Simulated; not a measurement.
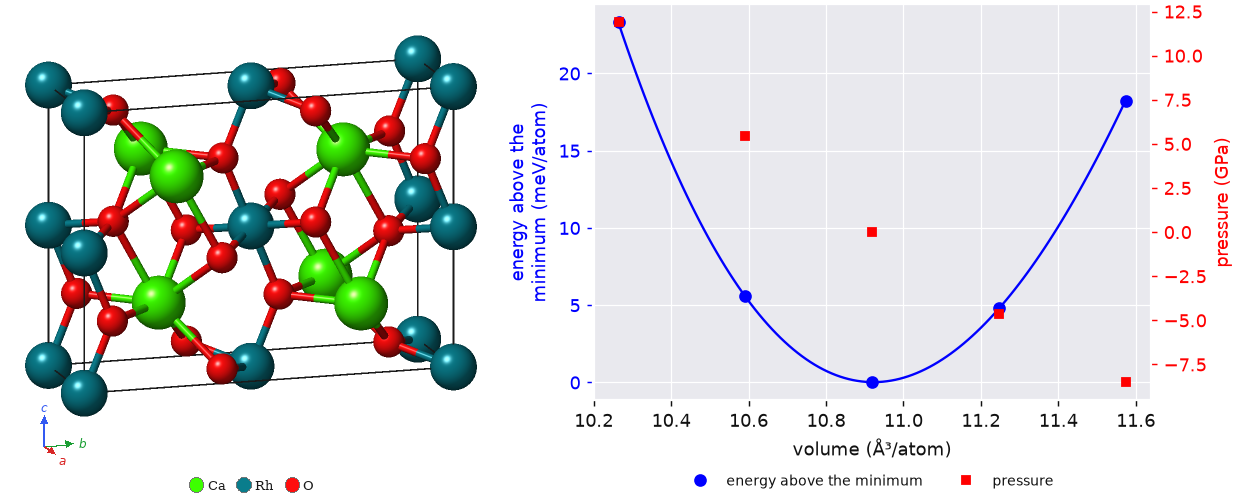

The picture above shows the energy above the minimum and pressure against volume for CaRhO₃, space group Cmcm (No. 63). The conventional cell is drawn beside the plot.

Cell as given: a = 5.091 Å, b = 5.091 Å, c = 7.253 Å, α = 90.00°, β = 90.00°, γ = 144.50°; 10 atoms.

Calculation: third-order Birch-Murnaghan fit to density functional energies at scaled volumes of the given relaxed cell, shape and atoms relaxed at each volume (as far as symmetry leaves them free); energies count from the fitted minimum; plane waves with PAW datasets, Γ-centred k mesh. Level: PBEsol, collinear spin. The state reached is ferromagnetic.

wave cutoff 420 eV; k mesh 12×12×6; occupations Gaussian; smearing width 0.1 eV.

Give the fitted equation-of-state parameters.

Answer. A third-order Birch–Murnaghan fit gives V0 = 10.92 Å³/atom, B0 = 167 GPa and B′ = 4.5.

What does the pressure do across the range?

Answer. It falls from 11.88 GPa at volume 10.264 Å³/atom to −8.52 GPa at 11.574 Å³/atom, and changes sign near 10.92 Å³/atom.

Cost: 3 of the runs behind this (inputs of 10 atoms) needed 5.1 to 8.6 min of wall time each, on 2 threads of Intel Xeon Platinum 8259CL (Skylake/Cascade Lake) or virtual AMD Turin (Zen 5). The hosts were shared, and the program was a development build.
